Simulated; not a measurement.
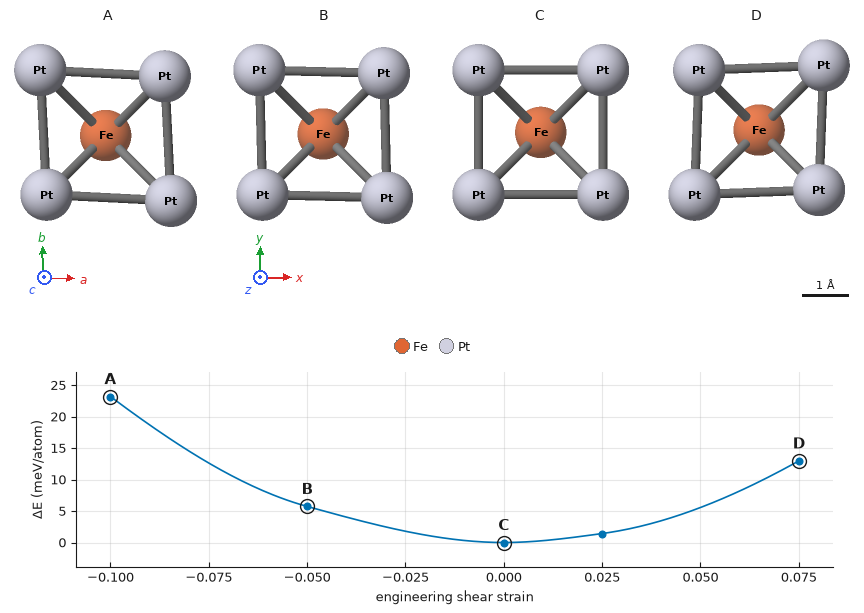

Energy scan for crystalline FePt (P4/mmm), in which the cell is strained in shear in the xy plane, with the atoms kept at their fractional coordinates. x, y and z are the Cartesian axes of the input. The lettered frames are marked on the plot. The picture is a ball-and-stick view of the cell of the calculation, seen along the c axis.

Method: DFT PBE, scalar-relativistic, plane waves, PAW. Set-up: plane-wave cutoff 420 eV; k-point mesh 22 × 22 × 16; occupations gaussian; smearing width 0.15 eV; collinear spin. Energies (free energies at the smearing named) are counted from the relaxed crystal.

Question: Describe the profile.

Answer: Of the computed points the lowest is at the strain 0.00, 0.0 meV/atom. At the ends of the scan the energy is 23.2 meV/atom (−0.10) and 13.0 meV/atom (0.075). The distortion takes the space group from P4/mmm to Cmmm. At the strain −0.10 the cell of the drawing goes a 2.729 → 2.732 Å, b 2.729 → 2.732 Å, γ 90.0° → 95.7°.

The computed points:

```tsv
engineering shear strain	ΔE (meV/atom)
−0.100	23.2
−0.050	5.7
0.000	0.0
0.025	1.4
0.075	13.0
```

Run times: 5 of the runs behind this (PBE single point; inputs of 2 atoms) needed 41 to 69 s of wall time each (median 67 s), on one thread of Intel Xeon 6975P-C (Granite Rapids). The hosts were shared with other jobs. The program was a development build.
